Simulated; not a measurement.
**What a change does: single-point calculation on LaCo2As2**

System: LaCo2As2 (10 atoms in the cell).
Method of the first run: DFT LDA, scalar-relativistic, plane waves, PAW, spin-polarised.

The structure derives from an entry of the Crystallography Open Database. Text and figures count atoms from 1; the logs count them from 0 in places.

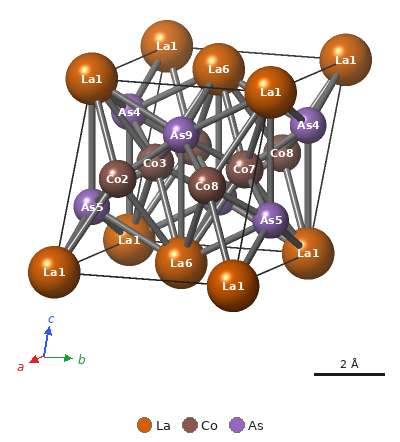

**Figure 1.** The structure as given in the input (ball-and-stick view of the reduced cell, seen slightly off an axis; atoms are numbered from 1 in the order of the input).

## Input file, the first run
```yaml
crystal:
  lattice:
    - [1.9776751399, -1.9776751399, -5.2001454798]
    - [1.9776751399, -1.9776751399, 5.2001454798]
    - [-3.9553502799, -3.9553502799, 0.0]
  atoms:
    - { symbol: La, position: [0.0, 0.0, 0.0] }
    - { symbol: Co, position: [-0.5, 0.0, -0.25], spin: 1.5 }
    - { symbol: Co, position: [0.0, 0.5, -0.25], spin: 1.5 }
    - { symbol: As, position: [-0.3609342552, 0.3609342552, 0.0] }
    - { symbol: As, position: [-0.6390657448, 0.6390657448, 0.0] }
    - { symbol: La, position: [0.5, 0.5, 0.5] }
    - { symbol: Co, position: [0.0, 0.5, 0.25], spin: -1.5 }
    - { symbol: Co, position: [0.5, 1.0, 0.25], spin: -1.5 }
    - { symbol: As, position: [0.1390657448, 0.8609342552, 0.5] }
    - { symbol: As, position: [-0.1390657448, 1.1390657448, 0.5] }
basis:
  ecutwfc: 420
  ecutrho_ratio: 4
kpoints:
  mp_grid: { grid: [6, 6, 6] }
hamiltonian:
  xc: lda
scf:
  occupations: { method: gaussian, width: 0.05 }
  lower_state_search: "off"
output:
  forces: true
  stress: true
  eigenvalues: true
  populations: true
magnetization:
  spin_polarized: true
```

Launched with:
```bash
dft run input.yaml --threads 2 --pin off --max-ram 5120MiB --backend cpu --events-out ev --progress --plain --runs-dir out
```

Hardware: 2 threads of Intel Xeon @ 2.50GHz (Skylake/Cascade Lake), 192 GiB of memory available, shared host.

## Output, shortened to warnings, some set-up lines, iterations and results (the first run)
```
Basis set: ecut = 420 eV, 3179 PW (Γ)
Symmetry: 8 space group operations
k-points: 52 of 216
Initial density: superposition of atomic densities (chi_scale 0.1, normalization cell, long waves kept (reshape's long-wave potential 0.00 eV rms))
[...]
SCF iter   1: F=—  HF=-51507.241847 eV  |F-HF|=—  |Δ(HF+E_count)|=         —  Δρ=5.20e-2 (↑5.20e-2 ↓5.20e-2)  dr2=1.08e1  dr2_m=1.15e0  M=0.000 μB ∫|m|=4.230 μB  β_m=0.30  …
SCF iter   2: F=—  HF=-51506.615261 eV  |F-HF|=—  |Δ(HF+E_count)|=   6.27e-1  Δρ=4.27e-2 (↑4.27e-2 ↓4.27e-2)  dr2=5.12e0  dr2_m=1.63e0  M=0.000 μB ∫|m|=3.404 μB  β_m=0.30  …
SCF iter   3: F=—  HF=-51506.297084 eV  |F-HF|=—  |Δ(HF+E_count)|=   3.18e-1  Δρ=2.57e-2 (↑2.57e-2 ↓2.57e-2)  dr2=1.08e0  dr2_m=7.65e-1  M=0.000 μB ∫|m|=3.468 μB  β_m=0.30  …
SCF iter   4: F=—  HF=-51506.048080 eV  |F-HF|=—  |Δ(HF+E_count)|=   2.49e-1  Δρ=1.94e-2 (↑1.94e-2 ↓1.94e-2)  dr2=7.41e-2  dr2_m=5.45e-1  M=0.000 μB ∫|m|=3.292 μB  β_m=0.30  …
SCF iter   5: F=—  HF=-51506.056110 eV  |F-HF|=—  |Δ(HF+E_count)|=   8.03e-3  Δρ=1.72e-2 (↑1.72e-2 ↓1.72e-2)  dr2=1.18e-1  dr2_m=4.09e-1  M=0.000 μB ∫|m|=3.125 μB  β_m=0.30  …
[... 10 lines ...]
SCF iter  16: F=—  HF=-51506.138539 eV  |F-HF|=—  |Δ(HF+E_count)|=   1.42e-5  Δρ=2.96e-5 (↑2.96e-5 ↓2.96e-5)  dr2=2.55e-6  dr2_m=4.76e-7  M=0.000 μB ∫|m|=1.968 μB  β_m=0.82  …
SCF iter  17: F=—  HF=-51506.138539 eV  |F-HF|=—  |Δ(HF+E_count)|=   9.71e-7  Δρ=4.90e-5 (↑4.90e-5 ↓4.90e-5)  dr2=1.20e-5  dr2_m=9.00e-8  M=0.000 μB ∫|m|=1.967 μB  β_m=0.82  …
SCF iter  18: F=-51506.138539 eV  HF=-51506.138539 eV  |F-HF|=8.13e-8  |Δ(HF+E_count)|=   7.76e-7  Δρ=3.94e-6 (↑3.94e-6 ↓3.94e-6)  dr2=7.12e-8  dr2_m=3.24e-9  M=0.000 μB …
SCF iter  19: F=-51506.138539 eV  HF=-51506.138539 eV  |F-HF|=6.71e-9  |Δ(HF+E_count)|=   6.85e-9  Δρ=1.93e-6 (↑1.93e-6 ↓1.93e-6)  dr2=1.05e-8  dr2_m=9.87e-10  M=0.000 μB …
SCF 1 converged in 19 iterations: F = -51506.138539 eV  dr2 = 1.05e-8
SCF converged after 19 iterations
an eigenvalue changed by more than its tolerance at an iteration that met the thresholds in force, so the SCF went on 1 time: the last check found none over its tolerance
Magnetization: 0.0000 μB (75.0000 up, 75.0000 down)
Absolute magnetization: 1.9713 μB (∫|ρ↑−ρ↓|, with the PAW one-centre terms)
Spin contamination: 0.7583 ħ² per cell (⟨S²⟩ above its minimum at these occupations)
Per-site moments (μB) at R_I (Å): [(4.1198130520094363e-16, 1.2988348161231282), (0.44668322848312586, 0.9444659879455396), (0.4466832284831255, 0.9444659879455396), (1.118377606333191e-16, 0.9444659879455396), (1.9359352556230894e-16, 0.9444659879455396), (-4.1114153355506954e-16, …
Free energy (F): -51506.138539 eV
Harris-Foulkes:  -51506.138539 eV  (|F-HF|=6.71e-9)
Internal energy: -51506.124535 eV  (E = F + TS)
E sigma→0 (E₀):  -51506.131537 eV
Entropy (-TS):   -0.014004 eV (-1.400 meV/atom)
Fermi energy:    15.953170 eV
--- Per-component energies (eV) ---
  E_band       = -1745.891677
  E_kinetic    = 2643.118914
  E_local      = -22791.468282  (includes V_loc(G=0)·N_el)
  E_nonlocal   = -597.714392
  E_hartree    = 10833.108655
  E_xc         = -1233.472059
  E_vxc        = -1445.530581  (∫ρ·V_xc dr)
  E_paw        = -23334.266474  (= ΣΔE_a)
  E_vpaw       = -1220.529159  (= ΣTr[D̂ρ^β])
  E_aug_tail   = 0.000242  (compensation charges beyond the density's cutoff)
  E_ewald      = -17036.050493
  E_core_change = 10.619355  (= ΣΔE_core)
  E_smearing   = -0.014004  (= −TS)
  E_closure    = -0.000000  (closes the sum)
  Σ components = -51506.138539   (vs F -51506.138539, Δ=0.00e0)
--- Forces (eV/Å), atoms counted from 1 ---
  atom   1  La     0.00000000     0.00000000    -0.00000000
  atom   2  Co    -0.00000000     0.00000000     0.00000000
  atom   3  Co     0.00000000     0.00000000     0.00000000
  atom   4  As     0.00000000     0.00000000     0.00264890
  atom   5  As     0.00000000     0.00000000    -0.00264890
  atom   6  La    -0.00000000    -0.00000000    -0.00000000
  atom   7  Co    -0.00000000     0.00000000     0.00000000
  atom   8  Co     0.00000000     0.00000000     0.00000000
  atom   9  As    -0.00000000    -0.00000000     0.00264890
  atom  10  As    -0.00000000    -0.00000000    -0.00264890
  max |Σ_I F_I| component: 4.99e-18 eV/Å
--- Stress (GPa, compression-positive) ---
       -0.751503       0.194980      -0.000000
        0.194980      -0.751503       0.000000
        0.000000       0.000000       0.678616
  P = ⅓ Tr σ = -0.2748 GPa (-2.748 kbar)
[...]
```

The input of the second run differs as follows (lines with − go, lines with + come):
```diff
-    - { symbol: Co, position: [0.0, 0.5, 0.25], spin: -1.5 }
-    - { symbol: Co, position: [0.5, 1.0, 0.25], spin: -1.5 }
+    - { symbol: Co, position: [0.0, 0.5, 0.25], spin: 1.5 }
+    - { symbol: Co, position: [0.5, 1.0, 0.25], spin: 1.5 }
```

Predict how the results change.

With the same functional and potentials, the second run lies 12.8 meV per atom lower. The net moment of the cell goes from 0.00 to 3.01 μB. The pressure goes from −0.27 to −0.01 GPa. The SCF takes 17 iterations against 19. On the same kind of shared host the second run took about 1.4 times as long.

## Output, shortened to warnings, some set-up lines, iterations and results (the second run)
```
Basis set: ecut = 420 eV, 3179 PW (Γ)
Symmetry: 16 space group operations
k-points: 52 of 216
Initial density: superposition of atomic densities (chi_scale 0.1, normalization cell, long waves kept (reshape's long-wave potential 0.00 eV rms))
[...]
SCF iter   1: F=—  HF=-51507.325766 eV  |F-HF|=—  |Δ(HF+E_count)|=         —  Δρ=6.26e-2 (↑6.26e-2 ↓2.68e-2)  dr2=8.39e0  dr2_m=1.17e0  M=3.847 μB ∫|m|=4.322 μB  β_m=0.30  …
SCF iter   2: F=—  HF=-51506.687421 eV  |F-HF|=—  |Δ(HF+E_count)|=   6.38e-1  Δρ=4.45e-2 (↑1.78e-2 ↓4.45e-2)  dr2=3.16e0  dr2_m=1.12e0  M=3.511 μB ∫|m|=3.800 μB  β_m=0.30  …
SCF iter   3: F=—  HF=-51506.471411 eV  |F-HF|=—  |Δ(HF+E_count)|=   2.16e-1  Δρ=2.57e-2 (↑2.57e-2 ↓1.97e-2)  dr2=1.04e0  dr2_m=5.72e-1  M=3.529 μB ∫|m|=3.831 μB  β_m=0.30  …
SCF iter   4: F=—  HF=-51506.228688 eV  |F-HF|=—  |Δ(HF+E_count)|=   2.43e-1  Δρ=1.68e-2 (↑1.39e-2 ↓1.68e-2)  dr2=6.47e-2  dr2_m=3.41e-1  M=3.522 μB ∫|m|=3.759 μB  β_m=0.30  …
SCF iter   5: F=—  HF=-51506.227279 eV  |F-HF|=—  |Δ(HF+E_count)|=   1.41e-3  Δρ=1.58e-2 (↑9.46e-3 ↓1.58e-2)  dr2=8.64e-2  dr2_m=2.32e-1  M=3.448 μB ∫|m|=3.670 μB  β_m=0.30  …
[... 8 lines ...]
SCF iter  14: F=—  HF=-51506.266510 eV  |F-HF|=—  |Δ(HF+E_count)|=   3.70e-5  Δρ=1.52e-4 (↑1.27e-4 ↓1.52e-4)  dr2=9.69e-5  dr2_m=6.26e-7  M=3.005 μB ∫|m|=3.162 μB  β_m=0.81  …
SCF iter  15: F=—  HF=-51506.266502 eV  |F-HF|=—  |Δ(HF+E_count)|=   7.98e-6  Δρ=1.05e-5 (↑1.05e-5 ↓6.18e-6)  dr2=2.64e-7  dr2_m=2.82e-8  M=3.005 μB ∫|m|=3.161 μB  β_m=0.91  …
SCF iter  16: F=—  HF=-51506.266502 eV  |F-HF|=—  |Δ(HF+E_count)|=   5.96e-8  Δρ=9.55e-6 (↑8.68e-6 ↓9.55e-6)  dr2=4.31e-7  dr2_m=4.78e-10  M=3.005 μB ∫|m|=3.162 μB  β_m=0.91  …
SCF iter  17: F=-51506.266502 eV  HF=-51506.266502 eV  |F-HF|=2.00e-8  |Δ(HF+E_count)|=   4.78e-8  Δρ=1.50e-6 (↑1.50e-6 ↓1.45e-6)  dr2=1.85e-8  dr2_m=9.73e-12  M=3.005 μB …
SCF 1 converged in 17 iterations: F = -51506.266502 eV  dr2 = 1.85e-8
SCF converged after 17 iterations
Magnetization: 3.0054 μB (76.5027 up, 73.4973 down)
Absolute magnetization: 3.1661 μB (∫|ρ↑−ρ↓|, with the PAW one-centre terms)
Spin contamination: 0.0461 ħ² per cell (⟨S²⟩ above its minimum at these occupations)
Per-site moments (μB) at R_I (Å): [(0.027506885665803966, 1.2988348161231282), (0.6884932018304437, 0.9444659879455396), (0.6884932018304434, 0.9444659879455396), (0.015066222826366757, 0.9444659879455396), (0.015066222826366809, 0.9444659879455396), (0.027506885665803973, 1.298834816123128), …
Free energy (F): -51506.266502 eV
Harris-Foulkes:  -51506.266502 eV  (|F-HF|=2.00e-8)
Internal energy: -51506.257612 eV  (E = F + TS)
E sigma→0 (E₀):  -51506.262057 eV
Entropy (-TS):   -0.008891 eV (-0.889 meV/atom)
Fermi energy:    15.932591 eV
--- Per-component energies (eV) ---
  E_band       = -1746.742252
  E_kinetic    = 2642.727240
  E_local      = -22790.373647  (includes V_loc(G=0)·N_el)
  E_nonlocal   = -597.637813
  E_hartree    = 10832.234342
  E_xc         = -1233.441405
  E_vxc        = -1445.495258  (∫ρ·V_xc dr)
  E_paw        = -23334.335435  (= ΣΔE_a)
  E_vpaw       = -1220.445138  (= ΣTr[D̂ρ^β])
  E_aug_tail   = 0.000243  (compensation charges beyond the density's cutoff)
  E_ewald      = -17036.050493
  E_core_change = 10.619355  (= ΣΔE_core)
  E_smearing   = -0.008891  (= −TS)
  E_closure    = -0.000000  (closes the sum)
  Σ components = -51506.266502   (vs F -51506.266502, Δ=0.00e0)
--- Forces (eV/Å), atoms counted from 1 ---
  atom   1  La    -0.00000000     0.00000000     0.00000000
  atom   2  Co    -0.00000000     0.00000000    -0.00000000
  atom   3  Co     0.00000000    -0.00000000     0.00000000
  atom   4  As     0.00000000     0.00000000     0.00987837
  atom   5  As    -0.00000000    -0.00000000    -0.00987837
  atom   6  La     0.00000000     0.00000000     0.00000000
  atom   7  Co    -0.00000000     0.00000000    -0.00000000
  atom   8  Co     0.00000000     0.00000000     0.00000000
  atom   9  As     0.00000000     0.00000000     0.00987837
  atom  10  As    -0.00000000    -0.00000000    -0.00987837
  max |Σ_I F_I| component: 1.13e-17 eV/Å
--- Stress (GPa, compression-positive) ---
        0.079922       0.008094       0.000000
        0.008094       0.079922       0.000000
        0.000000       0.000000      -0.192857
  P = ⅓ Tr σ = -0.0110 GPa (-0.110 kbar)
--- Löwdin populations: 10 sites ---
  site symbol       q [e]    m [muB]
     0     La     11.0469     0.0562
     1     Co     16.5700     0.6809
     2     Co     16.5700     0.6809
[...]
```

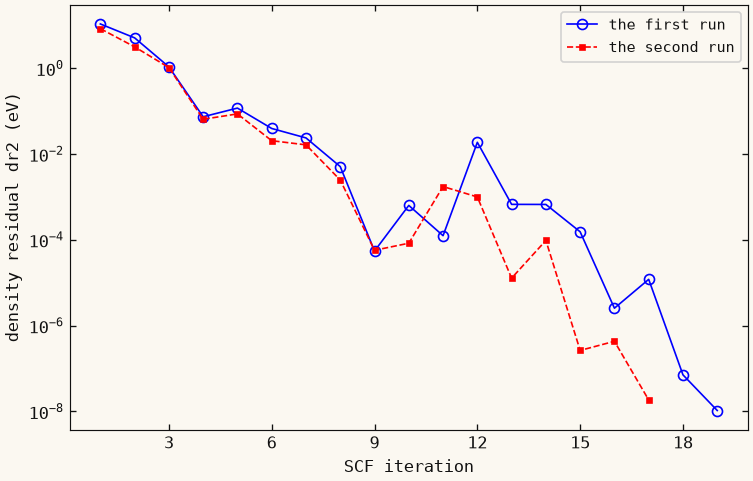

**Figure 2.** Convergence of the two runs: density residual dr2 against the SCF iteration. The first run takes 19 iterations in all, and the second run takes 17.

## The two runs side by side

| quantity | the first run | the second run |
| --- | --- | --- |
| outcome | converged | converged |
| free energy per atom (eV) | −5150.6139 | −5150.6267 |
| energy per atom, smearing taken to zero (eV) | −5150.6132 | −5150.6262 |
| gap on the mesh (eV) | 0.00 | 0.00 |
| net moment of the cell (μB) | 0.00 | 3.01 |
| absolute moment of the cell (μB) | 1.97 | 3.17 |
| pressure (GPa) | −0.27 | −0.01 |
| largest force (eV/Å) | 0.003 | 0.010 |
| SCF iterations | 19 | 17 |
| irreducible k-points | 52 | 52 |
| plane waves at Γ | 3179 | 3179 |
| wall time (shared host) | 96 s | 2.3 min |
